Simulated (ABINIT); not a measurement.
# Pd: positron calculation (part 1 of 2)

System: Pd (Fm-3m, 1 atom in the cell).
Method: Kohn-Sham DFT of a periodic cell, LDA, JTH PAW LDA v2.0, no spin polarisation (ABINIT 10.8.3).

The structure derives from an entry of the Crystallography Open Database.

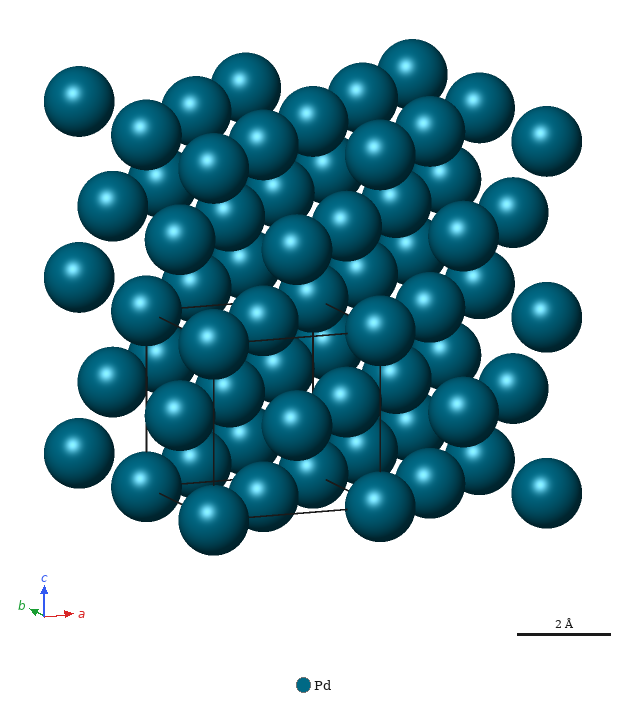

The structure as given in the input (spheres-only view of the cell 4 times as large as that of the calculation, set on its symmetry axes, repeated 2 × 2 × 2, seen slightly off an axis).

**Results in brief**

- outcome: converged
- space group (tolerance 0.01 Å): Fm-3m (225)
- electrons treated: 18
- free energy: −3512.4334 eV
- positron lifetime (one of the program's estimates): 100.1 ps
- Fermi energy: 11.707 eV
- gap on the k-point mesh: none (metallic)
- pressure: −8.64 GPa
- largest force (length of the vector): under 0.001 eV/Å
- hardware: 1 thread of Arm Neoverse V2, 24 GiB of memory available, shared host

**Notes**

Points of doubt noted for this run: cutoff too low for stress; PAW basis incomplete for positron. The cell is under a tension of 8.6 GPa at this level, so it is not at its volume of zero pressure.

**The input**
```
# Datasets
ndtset 2

# Pseudopotentials
pp_dirpath "./"
pseudos "Pd.LDA_PW-JTH.xml"

# Structure
acell 3*1.0
rprim
     0.0000000000     3.6783519016     3.6783519016
     3.6783519016     0.0000000000     3.6783519016
     3.6783519016     3.6783519016     0.0000000000
ntypat 1
znucl 46
natom 1
typat 1
xred
            0.0            0.0            0.0

# Plane-wave basis
ecut 18.0
pawecutdg 36.0

# Exchange and correlation
ixc 7

# SCF cycle
nstep 80

# Output
iomode 3
prteig 0
prtebands 0
prtwf 0

# Dataset 1: electrons
kptopt1 1
ngkpt1 8 8 8
nshiftk1 1
shiftk1 0.0 0.0 0.0
nband1 13
occopt1 3
tsmear1 0.2 eV
tolvrs1 1.0e-10
prtden1 1

# Dataset 2: positron in the electrons' density
positron2 1
ixcpositron2 1
getden2 1
kptopt2 0
nkpt2 1
kpt2 0.0 0.0 0.0
nband2 1
occopt2 2
occ2 1.0
posocc2 1.0
toldfe2 1.0e-9
optforces2 0
optstress2 0
prtden2 0
```

Launch command:
```bash
abinit run.abi > log 2>&1
```

**Log**
```
.Version 10.8.3 of ABINIT
 DATASET    1 : space group Fm -3 m (#225); Bravais cF (face-center cubic)
================================================================================
 Values of the parameters that define the memory need for DATASET  1.
     intxc =       0    ionmov =       0      iscf =      17    lmnmax =      18
     lnmax =       6     mgfft =      20  mpssoang =       3    mqgrid =    3001
     natom =       1  nloc_mem =       2    nspden =       1   nspinor =       1
    nsppol =       1      nsym =      48    n1xccc =       1    ntypat =       1
    occopt =       3   xclevel =       1
       mpw =         380          nfft =        8000          nkpt =          29
 PAW method is used; the additional fine FFT grid is defined by:
   mgfftf=        30    nfftf =     27000
================================================================================
================================================================================

 DATASET    2 : space group Fm -3 m (#225); Bravais cF (face-center cubic)
================================================================================
 Values of the parameters that define the memory need for DATASET  2.
     intxc =       0    ionmov =       0      iscf =      17    lmnmax =      18
     lnmax =       6     mgfft =      20  mpssoang =       3    mqgrid =    3001
     natom =       1  nloc_mem =       2    nspden =       1   nspinor =       1
    nsppol =       1      nsym =      48    n1xccc =       1    ntypat =       1
    occopt =       2   xclevel =       1
       mpw =         170          nfft =        8000          nkpt =           1
 PAW method is used; the additional fine FFT grid is defined by:
   mgfftf=        30    nfftf =     27000
================================================================================
================================================================================

--------------------------------------------------------------------------------
------------- Echo of variables that govern the present computation ------------
--------------------------------------------------------------------------------
 -outvars: echo values of preprocessed input variables --------
            acell      1.0000000000E+00  1.0000000000E+00  1.0000000000E+00 Bohr
              amu      1.06420000E+02
             ecut      1.80000000E+01 Hartree
           getden1          0
           getden2          1
              ixc           7
           jdtset        1    2
           kptopt1          1
           kptopt2          0
         kptrlatt        8    0    0      0    8    0      0    0    8
          kptrlen1     4.16158012E+01
          kptrlen2     3.00000000E+01
            natom           1
            nband1         13
            nband2          1
           ndtset           2
            ngfft          20      20      20
          ngfftdg          30      30      30
             nkpt1         29
             nkpt2          1
            nstep          80
             nsym          48
           ntypat           1
           occopt1          3
           occopt2          2
        optforces1          2
        optforces2          0
        optstress1          1
        optstress2          0
        pawecutdg      3.60000000E+01 Hartree
         positron1          0
         positron2          1
           prtden1          1
           prtden2          0
        prtebands           0
           prteig           0
            prtwf           0
            rprim      0.0000000000E+00  3.6783519016E+00  3.6783519016E+00
                       3.6783519016E+00  0.0000000000E+00  3.6783519016E+00
                       3.6783519016E+00  3.6783519016E+00  0.0000000000E+00
           shiftk1     0.00000000E+00  0.00000000E+00  0.00000000E+00
           shiftk2     5.00000000E-01  5.00000000E-01  5.00000000E-01
          spgroup         225
           toldfe1     0.00000000E+00 Hartree
           toldfe2     1.00000000E-09 Hartree
           tolvrs1     1.00000000E-10
           tolvrs2     0.00000000E+00
           tsmear1     7.34986444E-03 Hartree
           tsmear2     1.00000000E-02 Hartree
            typat      1
           useylm           1
            znucl       46.00000

================================================================================

 chkinp: Checking input parameters for consistency, jdtset=   1.

 chkinp: Checking input parameters for consistency, jdtset=   2.

================================================================================
== DATASET  1 ==================================================================

--- !DatasetInfo
iteration_state: {dtset: 1, }
dimensions: {natom: 1, nkpt: 29, mband: 13, nsppol: 1, nspinor: 1, nspden: 1, mpw: 380, }
cutoff_energies: {ecut:  18.0, pawecutdg:  36.0, }
electrons: {nelect:   1.80000000E+01, charge:   0.00000000E+00, occopt:   3.00000000E+00, tsmear:   7.34986444E-03, }
meta: {optdriver: 0, ionmov: 0, optcell: 0, iscf: 17, paral_kgb: 0, }
...

 Exchange-correlation functional for the present dataset will be:
  LDA: Perdew-Wang 92 LSD fit to Ceperley-Alder data - ixc=7
  J.P.Perdew and Y.Wang, PRB 45, 13244 (1992)

 Real(R)+Recip(G) space primitive vectors, cartesian coordinates (Bohr,Bohr^-1):
 R(1)=  0.0000000  3.6783519  3.6783519  G(1)= -0.1359304  0.1359304  0.1359304
 R(2)=  3.6783519  0.0000000  3.6783519  G(2)=  0.1359304 -0.1359304  0.1359304
 R(3)=  3.6783519  3.6783519  0.0000000  G(3)=  0.1359304  0.1359304 -0.1359304
 Unit cell volume ucvol=  9.9538209E+01 bohr^3
 Angles (23,13,12)=  6.00000000E+01  6.00000000E+01  6.00000000E+01 degrees

 Coarse grid specifications (used for wave-functions):

 getcut: wavevector=  0.0000  0.0000  0.0000  ngfft=  20  20  20
         ecut(hartree)=     18.000   => boxcut(ratio)=   2.01308

 Fine grid specifications (used for densities):

 getcut: wavevector=  0.0000  0.0000  0.0000  ngfft=  30  30  30
         ecut(hartree)=     36.000   => boxcut(ratio)=   2.13756

--- Pseudopotential description ------------------------------------------------
- pspini: atom type   1  psp file is ./Pd.LDA_PW-JTH.xml
 Pseudopotential format is: paw10
 basis_size (lnmax)=  6 (lmn_size= 18), orbitals=   0   0   1   1   2   2
 Spheres core radius: rc_sph= 2.51164926
 Shapefunction is SIN type: shapef(r)=[sin(pi*r/rshp)/(pi*r/rshp)]**2
 Radius for shape functions =  2.51164926
 Compensation charge density is not taken into account in XC energy/potential

   8.06259702E+02                                ecore*ucvol(ha*bohr**3)
--------------------------------------------------------------------------------

================================================================================

--- !BeginCycle
iteration_state: {dtset: 1, }
solver: {iscf: 17, nstep: 80, nline: 4, wfoptalg: 10, }
tolerances: {tolvrs: 1.00E-10, }
...

     iter   Etot(hartree)      deltaE(h)  residm     nres2
 ETOT  1  -124.91758218788    -1.249E+02 5.783E+01 7.716E+01
 ETOT  2  -129.25620992608    -4.339E+00 1.069E-01 6.964E+01
 ETOT  3  -129.08591864154     1.703E-01 1.159E-01 1.191E+01
 ETOT  4  -129.09573592059    -9.817E-03 1.738E-02 9.127E+00
 ETOT  5  -129.09222511897     3.511E-03 3.710E-03 7.252E+00
 ETOT  6  -129.08406692009     8.158E-03 8.107E-04 3.558E+00
 ETOT  7  -129.08219130787     1.876E-03 9.029E-04 2.311E+00
 ETOT  8  -129.08186836908     3.229E-04 2.679E-04 1.826E+00
 ETOT  9  -129.08171278614     1.556E-04 1.081E-04 1.675E+00
 ETOT 10  -129.08166860472     4.418E-05 8.440E-05 1.591E+00
 ETOT 11  -129.08165341665     1.519E-05 5.708E-05 1.586E+00
 ETOT 12  -129.07973978634     1.914E-03 7.481E-04 3.369E-01
 ETOT 13  -129.07992521228    -1.854E-04 8.819E-05 4.786E-01
 ETOT 14  -129.08253639729    -2.611E-03 1.284E-03 2.471E+00
 ETOT 15  -129.08006893806     2.467E-03 1.030E-03 5.189E-01
 ETOT 16  -129.07948897519     5.800E-04 7.398E-04 2.808E-03
 ETOT 17  -129.07956428610    -7.531E-05 3.766E-05 1.185E-02
 ETOT 18  -129.07956298649     1.300E-06 4.000E-05 1.029E-02
 ETOT 19  -129.07954870918     1.428E-05 3.018E-05 2.837E-03
 ETOT 20  -129.07954537805     3.331E-06 2.775E-05 1.114E-04
 ETOT 21  -129.07954605487    -6.768E-07 2.633E-05 4.759E-05
 ETOT 22  -129.07954607671    -2.184E-08 3.043E-05 3.839E-05
 ETOT 23  -129.07954769083    -1.614E-06 3.747E-05 1.164E-03
 ETOT 24  -129.07954609424     1.597E-06 1.453E-05 5.256E-05
 ETOT 25  -129.07954606446     2.978E-08 3.688E-05 2.747E-05
 ETOT 26  -129.07954618083    -1.164E-07 1.245E-05 9.259E-05
 ETOT 27  -129.07954602867     1.522E-07 3.560E-05 3.243E-07
 ETOT 28  -129.07954603274    -4.074E-09 8.325E-06 7.686E-08
 ETOT 29  -129.07954603240     3.461E-10 2.643E-05 1.682E-09
 ETOT 30  -129.07954603243    -3.695E-11 1.105E-05 4.960E-10
 ETOT 31  -129.07954603244    -8.271E-12 2.086E-05 1.715E-10
 ETOT 32  -129.07954603244     3.411E-13 1.471E-05 1.160E-12

 At SCF step   32       nres2   =  1.16E-12 < tolvrs=  1.00E-10 =>converged.

 Cartesian components of stress tensor (hartree/bohr^3)
  sigma(1 1)=  2.93816586E-04  sigma(3 2)=  0.00000000E+00
  sigma(2 2)=  2.93816586E-04  sigma(3 1)=  0.00000000E+00
  sigma(3 3)=  2.93816586E-04  sigma(2 1)=  0.00000000E+00

--- !ResultsGS
iteration_state: {dtset: 1, }
comment   : Summary of ground state results
lattice_vectors:
- [  0.0000000,   3.6783519,   3.6783519, ]
- [  3.6783519,   0.0000000,   3.6783519, ]
- [  3.6783519,   3.6783519,   0.0000000, ]
lattice_lengths: [   5.20198,    5.20198,    5.20198, ]
lattice_angles: [ 60.000,  60.000,  60.000, ] # degrees, (23, 13, 12)
lattice_volume:   9.9538209E+01
convergence: {deltae:  3.411E-13, res2:  1.160E-12, residm:  1.471E-05, diffor: null, }
etotal    :  -1.29079546E+02
entropy   :   0.00000000E+00
fermie    :   4.30239977E-01
cartesian_stress_tensor: # hartree/bohr^3
- [  2.93816586E-04,   0.00000000E+00,   0.00000000E+00, ]
- [  0.00000000E+00,   2.93816586E-04,   0.00000000E+00, ]
- [  0.00000000E+00,   0.00000000E+00,   2.93816586E-04, ]
pressure_GPa:  -8.6444E+00
xred      :
- [  0.0000E+00,   0.0000E+00,   0.0000E+00, Pd]
cartesian_forces: # hartree/bohr
- [ -0.00000000E+00,  -0.00000000E+00,  -0.00000000E+00, ]
force_length_stats: {min:   0.00000000E+00, max:   0.00000000E+00, mean:   0.00000000E+00, }
...

 Integrated electronic density in atomic spheres:
 ------------------------------------------------
 Atom  Sphere_radius  Integrated_density
    1        2.51165         16.91288284

================================================================================

 ----iterations are completed or convergence reached----

 Mean square residual over all n,k,spin=   39.195E-09; max=  14.706E-06
 reduced coordinates (array xred) for    1 atoms
       0.000000000000      0.000000000000      0.000000000000
 rms dE/dt=  0.0000E+00; max dE/dt=  0.0000E+00; dE/dt below (all hartree)
    1       0.000000000000      0.000000000000      0.000000000000
```
